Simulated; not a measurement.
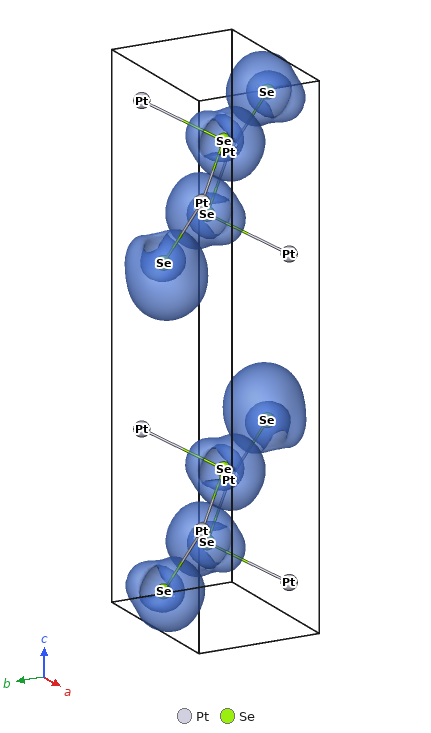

*PtSe2. Isosurface of the electron localisation function at 0.7 (blue), seen at an oblique angle. Only the valence region is drawn (cores and ρ < 0.01 e/Å³ removed). Sticks mark near contacts.*

Space group P2₁/m; not relaxed (largest force 0.9 eV/Å).

Level of theory: DFT PBEsol, scalar-relativistic, plane waves, PAW.

Core electrons are frozen (PAW), and the valence fields are smoothed inside the atomic spheres.

What do the ELF domains correspond to?

Answer. The ELF exceeds this value in eight regions wrapped around Se (the valence shell of each), counted in one cell of 12 atoms. Regions shared between cells count once.

Values along some short contacts:
Pt–Se (2.49 Å): the ELF is about 0.45 at the midpoint.

Time and hardware: the PBEsol single point behind this (12 atoms in its input) took 3.4 min of wall time on 2 threads of Arm Neoverse V1, with a peak memory of 2.8 GiB. The host was shared, so the time is rough. The program was a development build.
